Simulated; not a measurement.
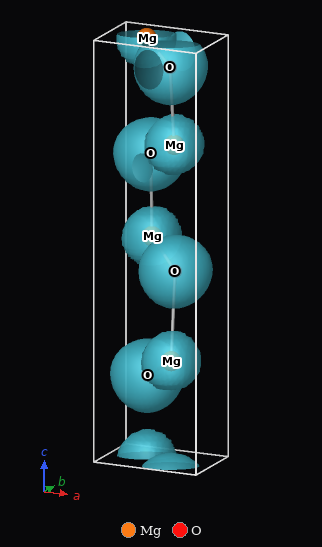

*MgO. Isosurface of the valence pseudo-density at 0.6 e/Å³ (cyan), seen slightly off an axis. Sticks mark near contacts.*

Space group P1; a point of a scan over the structure, not its minimum; a structure from a database of computed crystals, not necessarily the ambient phase; not relaxed (largest force 1.0 eV/Å); PAW files of the earlier set (soft_1).

Level of theory: DFT PBEsol, scalar-relativistic, plane waves, PAW.

Core electrons are frozen (PAW), and the valence fields are smoothed inside the atomic spheres.

Which contacts does the surface bridge?

Answer. At this value the density breaks into separate islands; it holds about 80 % of the electrons treated as valence (semicore included). It bridges none of the near contacts. It is pinched off along the sampled Mg–O (1.94 Å), Mg–O (1.99 Å) and Mg–O (2.13 Å) contacts. On the grid the lowest density along these lines, outside the cores, is 0.4 e/Å³ (Mg–O, 1.94 Å), 0.37 e/Å³ (Mg–O, 1.99 Å) and 0.28 e/Å³ (Mg–O, 2.13 Å).

Metal or insulator at this level of theory?

Answer. It is gapped, with a Kohn–Sham gap of 3.1 eV on the k-point mesh (the band edges may lie off the mesh, which would make the gap smaller).

The PBEsol single point behind this (8 atoms in its input) took 60 s of wall time on 2 threads of Intel Xeon Platinum 8175M (Skylake/Cascade Lake), with a peak memory of 0.82 GiB. Launch command: `dft run input.yaml --threads 2 --pin off --max-ram 4096MiB --backend cpu --events-out ev --progress --plain --runs-dir out`. The host was shared, so the time is rough. The program was a development build.
